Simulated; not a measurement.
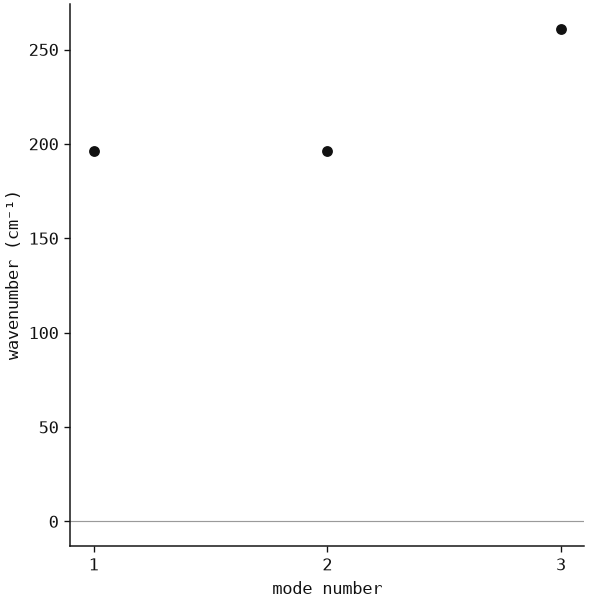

Calculation: harmonic phonon frequencies at the zone centre with atoms at rest in the given cell, without the long-range term of polar modes, the three translations left out, imaginary frequencies are negative; plane waves with PAW datasets, Γ-centred k mesh. Level: PBE, no spin polarisation.

- wave cutoff: 420 eV
- k mesh: 18×18×10
- occupations: Fermi–Dirac
- smearing width: 0.15 eV
- volume relative to the relaxed cell: 0.98
- phonon method: linear response

Structure:
```xyz
2
Lattice="2.7032 0.0000 0.0000 -1.3516 2.3410 0.0000 0.0000 0.0000 4.2710" Properties=species:S:1:pos:R:3 pbc="T T T"
Ru    0.0000    1.5607    1.0677
Ru    1.3516    0.7803    3.2032
```

Zone-centre optical phonon frequencies (the three acoustic modes are left out) for Ru, space group P6_3/mmc (No. 194).

No frequency is imaginary, so the structure is stable to these displacements (zone-boundary modes weren't tested here). The highest mode lies at 261.0 cm⁻¹. The optical modes lie at 196.1 (×2), 261.0 cm⁻¹.

Keep in mind: metal sensitive to the k mesh.

Time and hardware: the PBE phonon run behind this took 25 s (wall time) on one thread of AMD EPYC 9R45 (Zen 5), with a peak memory of 1.2 GiB. Command: `dft run input.yaml --threads 1 --pin off --max-ram 3072MiB --backend cpu --events-out ev --progress --plain --runs-dir out`. The host was shared, and the program was a development build.
